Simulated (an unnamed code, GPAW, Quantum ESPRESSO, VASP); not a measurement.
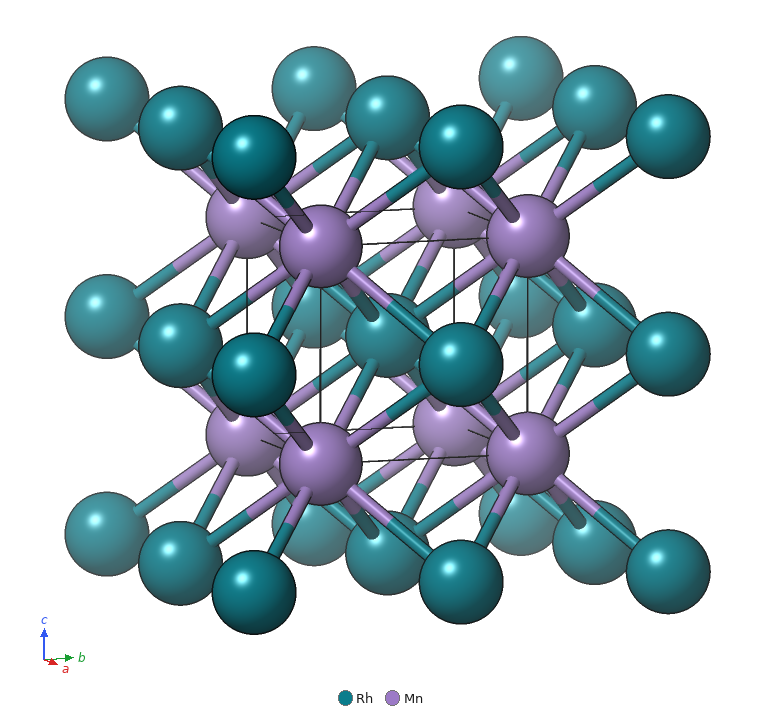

MnRh, caesium chloride (CsCl, B2) type, space group Pm-3m (No. 221), a = 3.044 Å, b = 3.044 Å, c = 3.044 Å, α = 90.00°, β = 90.00°, γ = 90.00° (14.10 Å³/atom). The image is a ball-and-stick drawing of a crystal, viewed slightly off an axis. The lines enclose the conventional unit cell; boundary atoms appear with their images. The first bonded neighbours in the surrounding cells are also shown. The cell is a structure as deposited in the Crystallography Open Database.

The cell was scaled uniformly, at fixed shape and fractional positions, in four programs or potential sets. Alike in all runs: functional PBE; k mesh 9 × 9 × 9 on the run's cell of 2 atoms; occupations fermi-dirac, width 0.05 eV; collinear spin, ferromagnetic start; no spin-orbit coupling.

Energies from VASP (PBE potentials, release 64 Rh_pv, Mn_pv):

| volume (Å³/atom) | E − E(lowest point) (meV/atom) |
| --- | --- |
| 13.257 | 21.56 |
| 13.539 | 6.95 |
| 13.821 | 0.06 |
| 14.103 | 0.00 |
| 14.385 | 6.08 |
| 14.667 | 17.65 |
| 14.949 | 34.06 |

> Fit a third-order Birch-Murnaghan equation of state to these points.

V0 = 13.96 Å³/atom (a0 = 3.034 Å), B0 = 182 GPa and B0′ = 4.6. V0 lies 1.0 % below the volume of the cell as given.

The same fit in all programs:

```tsv
program	V0 (Å³/atom)	a0 (Å)	B0 (GPa)	B0′
VASP (PBE potentials, release 64 Rh_pv, Mn_pv)	13.96	3.034	182	4.6
Quantum ESPRESSO (SSSP 1.3 efficiency)	13.95	3.033	183	4.7
unnamed code (unnamed-code PAW soft_1)	13.95	3.033	183	4.5
GPAW (PAW data 1.2.1)	?	?	?	?
```

> Estimate the row of GPAW (PAW data 1.2.1).

V0 = 14.04 Å³/atom, a0 = 3.040 Å, B0 = 183 GPa and B0′ = 4.8. The other rows span 13.95 to 13.96 Å³/atom and 182 to 183 GPa.

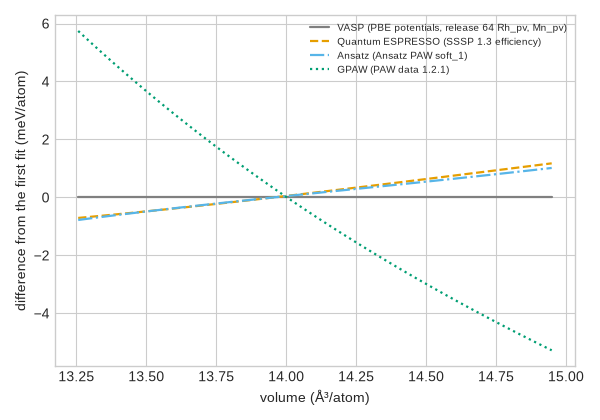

Each fitted curve, counted from its own minimum, less that of VASP (PBE potentials, release 64 Rh_pv, Mn_pv). With one functional throughout, the spread comes from potentials, basis sets and numerical settings; B0′ is uncertain by a few tenths over so narrow a range. Each run keeps the magnetic state that it reached from a ferromagnetic start.

Caveat: a cell with one magnetic atom can't hold antiferromagnetic order, which such compounds often take.

Cost of the runs:

|  | VASP | Quantum ESPRESSO | unnamed code | GPAW |
| --- | --- | --- | --- | --- |
| wall time | – | – | 24 s | – |
| run on | 1 core | 2 cores (one MPI rank each) | 1 thread | 1 thread |
| processor | AMD EPYC 9R45 (Zen 5) | Arm Neoverse V2 | Intel Xeon at 2.3 GHz | Arm Neoverse V2 |
| launch command | `mpirun -np 1 vasp_std > vasp.out` | `OMP_NUM_THREADS=1 mpirun -n 2 pw.x -nk 2 -in pw.in > pw.out` | not recorded | `OMP_NUM_THREADS=1 python run.py` |

Each run was timed once on a host shared with other jobs, which can slow it. Each covers the whole scan over volumes. The unnamed code was a development build. The version of Quantum ESPRESSO was 7.5.
